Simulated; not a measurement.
**Band-structure calculation, with input and output: WSeS (part 2 of 2)**

Continued. System: WSeS (P-3m1, 6 atoms in the cell). Method: DFT, HSE06, plane waves, PAW, no spin polarisation; cutoff 420 eV, 6×6×2 k-mesh, fixed occupations. The structure derives from a Materials Project entry. The geometry comes from this level: r2scan-rvv10 (a point of a series of strains).

Geometry of the input (Å; fractional positions):
```
3.2334  0.0000  0.0000
-1.6167  2.8002  0.0000
0.0000  0.0000  12.8276
W  0.3333  0.6667  0.2598
W  0.6667  0.3333  0.7402
Se 0.3333  0.6667  0.8726
Se 0.6667  0.3333  0.1274
S  0.6667  0.3333  0.3790
S  0.3333  0.6667  0.6210
```

**File bands.tsv, continued**
```
# largest_residual_norms_ev = 4.060e-5 4.744e-5 1.558e-4 1.558e-4 1.800e-4 1.802e-4 1.196e-4 1.279e-4 1.291e-4 1.353e-4 1.340e-4 1.491e-4 7.260e-5 6.910e-5 7.453e-5 7.459e-5 7.595e-5 7.420e-5 2.337e-4 2.324e-4 3.405e-4 2.999e-4 5.675e-4 6.669e-4 7.285e-4 6.039e-4 6.918e-4 6.265e-4 8.467e-4 1.084e-3 1.087e-3 8.954e-4 1.090e-3 1.021e-3 1.027e-3 1.632e-3 1.046e-3 1.048e-3 1.270e-3 1.215e-3 1.283e-3
0.000000	-78.408235	-78.408233	-52.048054	-52.048054	-52.048026	-52.048026	-52.009898	-52.009898	-52.009683	-52.009683	-51.995329	-51.995091	-41.305305	-41.305254	-41.115494	-41.115494	-41.115471	-41.115471	-17.156732	-16.940198	-15.582418	-15.195599	-8.223656	-7.174639	-4.226514	-3.772106	-3.772106	-3.753220	-3.753220	-2.116952	-2.116952	-2.071037	-2.071037	-1.878106	-1.180291	0.000000	3.011703	3.011703	3.054757	3.054757	3.200833
1.121904	-78.390293	-78.390288	-52.048117	-52.048070	-52.042169	-52.042165	-52.012258	-52.012111	-52.010807	-52.010536	-51.992355	-51.992259	-41.475870	-41.475762	-41.236122	-41.235944	-41.200462	-41.200416	-14.766849	-14.668549	-14.495862	-14.404740	-8.001003	-7.741311	-6.562424	-6.367641	-5.850186	-5.185872	-4.355745	-4.271249	-3.208426	-3.060714	-1.968195	-1.845602	-1.778463	-1.660953	2.715514	2.756998	2.963889	3.188704	3.719582
1.769635	-78.388064	-78.388064	-52.045162	-52.045162	-52.044279	-52.044246	-52.012100	-52.011779	-52.011329	-52.011329	-51.992072	-51.992072	-41.376330	-41.376330	-41.356169	-41.356137	-41.227711	-41.227711	-14.378618	-14.378618	-14.252820	-14.252820	-6.982636	-6.823481	-6.676935	-6.676935	-5.739100	-5.511182	-4.987092	-4.987092	-4.517885	-4.517885	-3.235119	-3.235119	-0.722903	-0.516141	1.605021	1.605021	2.651953	3.836693	3.869058
3.088045	-78.408235	-78.408233	-52.048055	-52.048055	-52.048025	-52.048025	-52.009901	-52.009901	-52.009683	-52.009683	-51.995332	-51.995092	-41.305338	-41.305257	-41.115485	-41.115485	-41.115478	-41.115478	-17.089187	-17.028096	-15.407721	-15.355122	-7.791855	-7.750474	-3.770344	-3.770344	-3.755095	-3.755095	-3.494901	-2.907124	-2.096977	-2.096977	-2.091126	-2.091126	-0.604851	-0.131053	3.004708	3.004708	3.055599	3.055599	3.253759
4.209949	-78.390290	-78.390290	-52.048116	-52.048071	-52.042170	-52.042165	-52.012257	-52.012111	-52.010808	-52.010534	-51.992358	-51.992259	-41.475818	-41.475817	-41.236032	-41.236028	-41.200443	-41.200438	-14.729296	-14.722677	-14.443306	-14.440694	-7.887037	-7.867524	-6.580086	-6.435220	-5.579889	-5.348626	-4.332160	-4.297027	-3.162824	-3.145015	-1.894689	-1.851617	-1.794070	-1.691116	2.734104	2.734411	3.086460	3.126442	3.846746
4.857680	-78.388065	-78.388065	-52.045164	-52.045164	-52.044280	-52.044249	-52.012099	-52.011781	-52.011329	-52.011329	-51.992070	-51.992070	-41.376338	-41.376338	-41.356168	-41.356149	-41.227693	-41.227693	-14.378561	-14.378561	-14.252889	-14.252889	-6.912372	-6.907174	-6.661120	-6.661120	-5.626027	-5.611119	-5.173529	-5.173529	-4.220246	-4.220246	-3.373553	-3.373553	-0.664751	-0.590861	1.603834	1.603834	3.102881	3.217126	3.959475
5.512457	-78.396034	-78.396027	-52.047570	-52.047542	-52.044531	-52.044519	-52.011342	-52.011332	-52.010557	-52.010417	-51.993336	-51.993183	-41.341693	-41.341673	-41.258518	-41.258368	-41.195061	-41.195023	-15.723430	-15.532607	-14.915324	-14.667027	-6.798039	-6.315865	-5.941711	-5.572510	-5.281029	-5.037085	-4.788124	-4.165354	-3.181057	-3.146516	-2.443240	-2.204546	-1.507290	-1.482791	1.388739	2.278068	2.599040	2.849986	3.019967
```

**File rho_z.tsv**
```
# z_ang	rho[e/angstrom^3]
# format = dft-planar-average/11
# lattice	3.233431266	0.000000000	0.000000000
# lattice	-1.616715633	2.800233618	0.000000000
# lattice	0.000000000	0.000000000	12.827582021
# sites	6
# site	74	0.000000000	1.866822412	3.332336077
# site	74	1.616715633	0.933411206	9.495245944
# site	34	0.000000000	1.866822412	11.193823769
# site	34	1.616715633	0.933411206	1.633758251
# site	16	1.616715633	0.933411206	4.862240340
# site	16	0.000000000	1.866822412	7.965341681
0.000000	4.279510e-2
0.142529	4.669006e-2
0.285057	5.932259e-2
0.427586	8.203515e-2
0.570115	1.176880e-1
0.712643	1.684103e-1
0.855172	2.377151e-1
0.997701	3.507141e-1
1.140230	5.692058e-1
1.282758	9.829740e-1
1.425287	1.590532e0
1.567816	2.096938e0
1.710344	2.092258e0
1.852873	1.595714e0
1.995402	1.028245e0
2.137930	6.671530e-1
2.280459	5.057095e-1
2.422988	4.663042e-1
2.565516	5.134205e-1
2.708045	6.396430e-1
2.850574	8.240524e-1
2.993102	1.005741e0
3.135631	1.125473e0
3.278160	1.174056e0
3.420689	1.171190e0
3.563217	1.113615e0
3.705746	9.838556e-1
3.848275	8.057164e-1
3.990803	6.436573e-1
4.133332	5.470210e-1
4.275861	5.137054e-1
4.418389	5.069080e-1
4.560918	4.926007e-1
4.703447	4.648446e-1
4.845975	4.353758e-1
4.988504	4.143790e-1
5.131033	3.967725e-1
5.273561	3.668732e-1
5.416090	3.151167e-1
5.558619	2.476316e-1
5.701148	1.799900e-1
5.843676	1.243698e-1
5.986205	8.488566e-2
6.128734	5.957763e-2
6.271262	4.584323e-2
6.413791	4.140521e-2
6.556320	4.584323e-2
6.698848	5.957763e-2
6.841377	8.488566e-2
6.983906	1.243698e-1
7.126434	1.799900e-1
7.268963	2.476316e-1
7.411492	3.151167e-1
7.554021	3.668732e-1
7.696549	3.967725e-1
7.839078	4.143790e-1
7.981607	4.353758e-1
8.124135	4.648446e-1
8.266664	4.926007e-1
8.409193	5.069080e-1
8.551721	5.137054e-1
8.694250	5.470210e-1
8.836779	6.436573e-1
8.979307	8.057164e-1
9.121836	9.838556e-1
9.264365	1.113615e0
9.406893	1.171190e0
9.549422	1.174056e0
9.691951	1.125473e0
9.834480	1.005741e0
9.977008	8.240524e-1
10.119537	6.396430e-1
10.262066	5.134205e-1
10.404594	4.663042e-1
10.547123	5.057095e-1
10.689652	6.671530e-1
10.832180	1.028245e0
10.974709	1.595714e0
11.117238	2.092258e0
11.259766	2.096938e0
11.402295	1.590532e0
11.544824	9.829740e-1
11.687353	5.692058e-1
11.829881	3.507141e-1
11.972410	2.377151e-1
12.114939	1.684103e-1
12.257467	1.176880e-1
12.399996	8.203515e-2
12.542525	5.932259e-2
12.685053	4.669006e-2
```

**File v_z.tsv**
```
# z_ang	v_es[eV]	v_tot[eV]
# format = dft-planar-average/11
# xc	hse06
# density_cutoff_ev	1680
# datasets	W=:simpson_from_first_knot:soft:fock:shift=0	Se=:simpson_from_first_knot:soft:fock:shift=0	S=:simpson_from_first_knot:soft:fock:shift=0
# lattice	3.233431266	0.000000000	0.000000000
# lattice	-1.616715633	2.800233618	0.000000000
# lattice	0.000000000	0.000000000	12.827582021
# sites	6
# site	74	0.000000000	1.866822412	3.332336077
# site	74	1.616715633	0.933411206	9.495245944
# site	34	0.000000000	1.866822412	11.193823769
# site	34	1.616715633	0.933411206	1.633758251
# site	16	1.616715633	0.933411206	4.862240340
# site	16	0.000000000	1.866822412	7.965341681
0.000000	1.591372e1	1.119926e1
0.142529	1.583143e1	1.100284e1
0.285057	1.557984e1	1.043751e1
0.427586	1.510183e1	9.528718e0
0.570115	1.430557e1	8.178229e0
0.712643	1.289666e1	6.095572e0
0.855172	1.091982e1	3.415049e0
0.997701	9.093232e0	9.169028e-1
1.140230	7.882582e0	-9.289010e-1
1.282758	7.183337e0	-2.221819e0
1.425287	6.775318e0	-3.121168e0
1.567816	6.531217e0	-3.698699e0
1.710344	6.372542e0	-4.005539e0
1.852873	6.231426e0	-4.123292e0
1.995402	6.071872e0	-4.134622e0
2.137930	5.899951e0	-4.118703e0
2.280459	5.807752e0	-4.071886e0
2.422988	5.597524e0	-4.262801e0
2.565516	4.616813e0	-5.389448e0
2.708045	2.506652e0	-7.839222e0
2.850574	-1.778377e-1	-1.100389e1
2.993102	-2.663764e0	-1.397881e1
3.135631	-4.501111e0	-1.619561e1
3.278160	-5.409158e0	-1.730495e1
3.420689	-5.275059e0	-1.716531e1
3.563217	-4.121871e0	-1.581679e1
3.705746	-2.132312e0	-1.347414e1
3.848275	3.562572e-1	-1.054488e1
3.990803	2.769900e0	-7.723244e0
4.133332	4.325348e0	-5.897519e0
4.275861	4.655332e0	-5.440201e0
4.418389	4.237154e0	-5.867375e0
4.560918	3.877538e0	-6.347496e0
4.703447	3.846829e0	-6.452180e0
4.845975	4.060913e0	-6.141364e0
4.988504	4.532218e0	-5.357708e0
5.131033	5.398294e0	-3.987423e0
5.273561	6.914681e0	-1.862313e0
5.416090	9.170907e0	1.015281e0
5.558619	1.171467e1	4.223036e0
5.701148	1.380036e1	7.028489e0
5.843676	1.512199e1	9.046731e0
5.986205	1.590877e1	1.040355e1
6.128734	1.638220e1	1.135482e1
6.271262	1.662942e1	1.197384e1
6.413791	1.670830e1	1.217934e1
6.556320	1.662942e1	1.197384e1
6.698848	1.638220e1	1.135482e1
6.841377	1.590877e1	1.040355e1
6.983906	1.512199e1	9.046731e0
7.126434	1.380036e1	7.028489e0
7.268963	1.171467e1	4.223036e0
7.411492	9.170907e0	1.015281e0
7.554021	6.914681e0	-1.862313e0
7.696549	5.398294e0	-3.987423e0
7.839078	4.532218e0	-5.357708e0
7.981607	4.060913e0	-6.141364e0
8.124135	3.846829e0	-6.452180e0
8.266664	3.877538e0	-6.347496e0
8.409193	4.237154e0	-5.867375e0
8.551721	4.655332e0	-5.440201e0
8.694250	4.325348e0	-5.897519e0
8.836779	2.769900e0	-7.723244e0
8.979307	3.562572e-1	-1.054488e1
9.121836	-2.132312e0	-1.347414e1
9.264365	-4.121871e0	-1.581679e1
9.406893	-5.275059e0	-1.716531e1
9.549422	-5.409158e0	-1.730495e1
9.691951	-4.501111e0	-1.619561e1
9.834480	-2.663764e0	-1.397881e1
9.977008	-1.778377e-1	-1.100389e1
10.119537	2.506652e0	-7.839222e0
10.262066	4.616813e0	-5.389448e0
10.404594	5.597524e0	-4.262801e0
10.547123	5.807752e0	-4.071886e0
10.689652	5.899951e0	-4.118703e0
10.832180	6.071872e0	-4.134622e0
10.974709	6.231426e0	-4.123292e0
11.117238	6.372542e0	-4.005539e0
11.259766	6.531217e0	-3.698699e0
11.402295	6.775318e0	-3.121168e0
11.544824	7.183337e0	-2.221819e0
11.687353	7.882582e0	-9.289010e-1
11.829881	9.093232e0	9.169028e-1
11.972410	1.091982e1	3.415049e0
12.114939	1.289666e1	6.095572e0
12.257467	1.430557e1	8.178229e0
12.399996	1.510183e1	9.528718e0
12.542525	1.557984e1	1.043751e1
12.685053	1.583143e1	1.100284e1
```

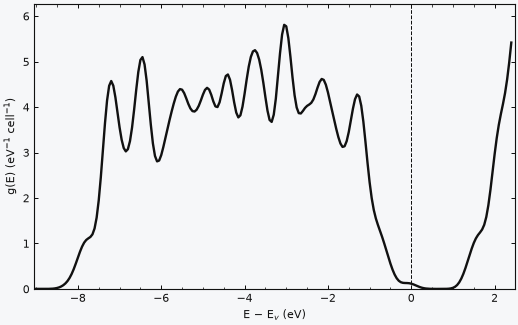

**Figure 1.** Density of states (the curve is built from the levels of the k mesh with Gaussians 0.4 eV wide, which also blur the band edges), with energies from the valence-band top. There is a gap of 1.40 eV on the k-point mesh. The curves stop near 2.4 eV above the Fermi level, where the computed bands end. Small ripples come from the finite k-point mesh.

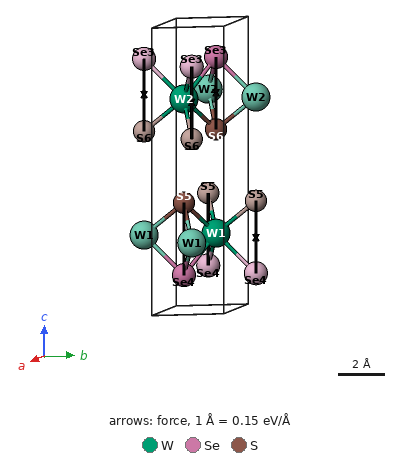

**Figure 2.** Forces on the atoms as black arrows (ball-and-stick view of the cell of the calculation, seen slightly off an axis; neighbours outside the cell are drawn fainter; atoms are numbered from 1 in the order of the input); the smallest are left out. The largest act on S5, S6 (0.27 eV/Å); Se3, Se4 (0.26 eV/Å). The geometry is not a stationary point of this energy.

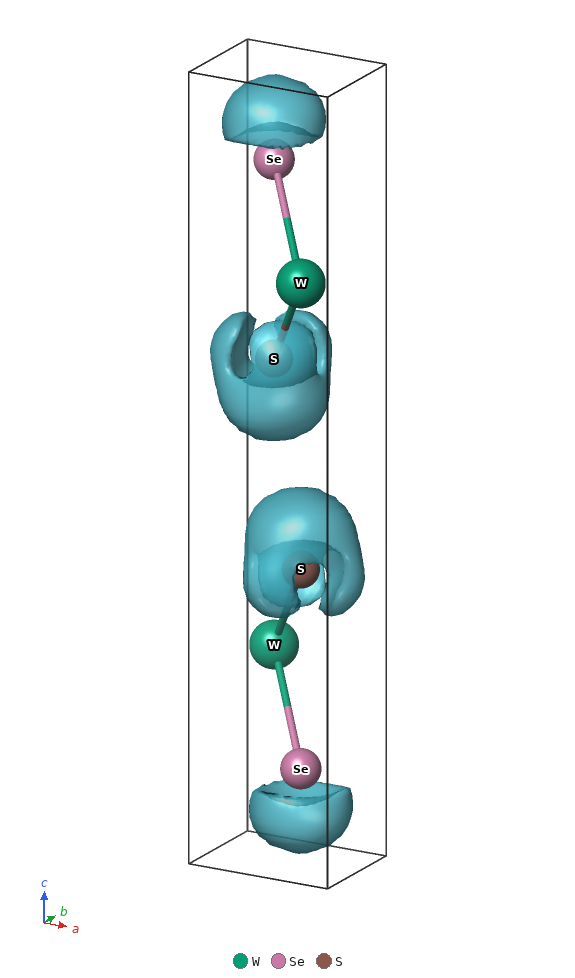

**Figure 3.** Isosurface of the electron localisation function at 0.8 (cyan), seen slightly off an axis. Only the valence region is drawn (cores and ρ < 0.01 e/Å³ removed). Sticks mark near contacts. The outline is the cell set on symmetry axes. Values along some short contacts: W–S (2.41 Å): the ELF is about 0.50 at the midpoint. W–Se (2.52 Å): the ELF is about 0.55 at the midpoint. The plotted fields are those of the smooth pseudo-waves, so they aren't physical inside the PAW spheres.

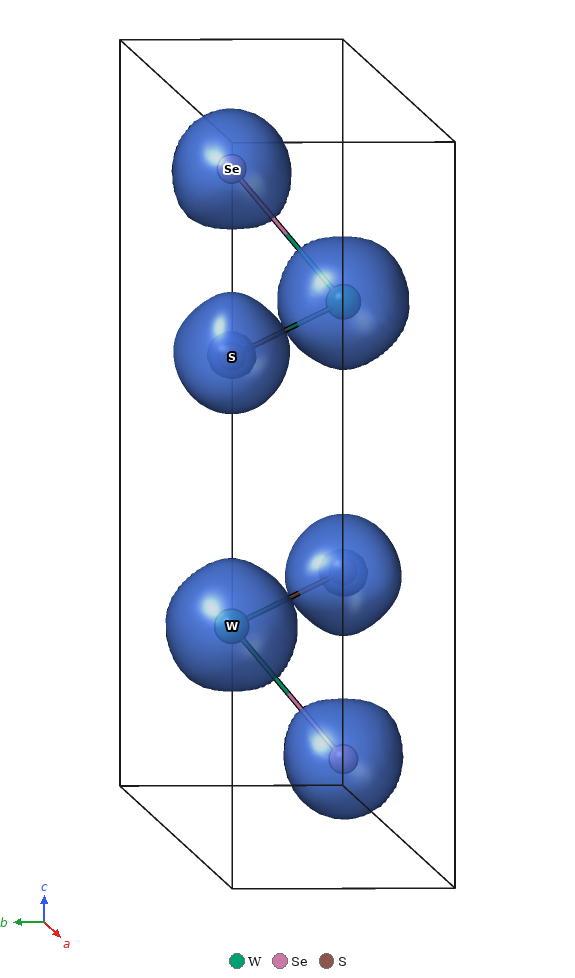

**Figure 4.** Isosurface of the valence pseudo-density at 0.8 e/Å³ (blue), seen at an oblique angle. Sticks mark near contacts. The outline is the cell set on symmetry axes. At this value the density breaks into separate islands; it holds about 65 % of the electrons treated as valence (semicore included). It is pinched off along the W–S (2.41 Å) and W–Se (2.52 Å) contacts. On the grid the lowest density along these lines, outside the cores, is 0.63 e/Å³ (W–S, 2.41 Å) and 0.57 e/Å³ (W–Se, 2.52 Å).

**Summary**

```json
{"quantity": "outcome", "value": "converged"}
{"quantity": "space group (tolerance 0.01 Å)", "value": "P-3m1 (164)"}
{"quantity": "electrons treated", "value": "72"}
{"quantity": "free energy", "value": "−33521.9711 eV"}
{"quantity": "Fermi energy", "value": "11.827 eV"}
{"quantity": "gap on the k-point mesh", "value": "1.40 eV"}
{"quantity": "pressure", "value": "−1.01 GPa"}
{"quantity": "largest force (length of the vector)", "value": "0.267 eV/Å"}
{"quantity": "wall time", "value": "83 s (CPU time 5.1 min)"}
{"quantity": "peak memory", "value": "2.4 GiB"}
```

**Notes**

The program warns: the exchange loop's threshold is looser than advised for the stress; the SCF threshold is looser than advised for the printed stress. Spin–orbit coupling is left out, which matters for W.

Hardware: 4 threads of Arm Neoverse V1. The host was shared with other jobs. The program was a development build.
